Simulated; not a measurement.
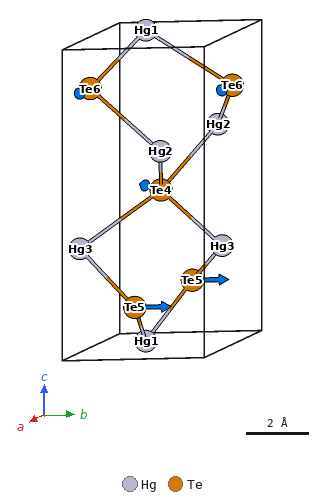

Phonons of a crystal of HgTe, space group P3₁21 (No. 152), at the zone centre. The optical levels lie at 21, 31, 32 (×2), 52 (×2), 54, 60 (×2), 111, 123 (×2), 172 (×2), 177 cm⁻¹. One mode is drawn. The blue arrows are the displacements of the atoms (eigenvector over the root of the mass), of arbitrary overall length and sign. Style: ball-and-stick. Shown: the cell of the calculation, slightly off an axis.

Theory: DFT r2SCAN, scalar-relativistic, plane waves, PAW. (plane-wave cutoff 500 eV; k-point mesh 6 × 6 × 4; occupations gaussian; smearing width 0.05 eV; no spin polarisation)

Frequencies are those without the non-analytic (LO–TO) term.

### To which level does it belong?

The level at 111 cm⁻¹. This is the A₁ mode, optical level 7 of 10, counted from below, Raman-active by symmetry. Atoms of one kind move against one another, with no net shift of any sublattice; the kinetic energy is shared as Te 99 %, Hg 1 %.

The r2SCAN phonon run behind this needed 12 min of wall time on 2 threads of Intel Xeon at 2.5 GHz (Skylake/Cascade Lake), with a peak memory of 1.7 GiB. The host was shared, and the program was a development build.
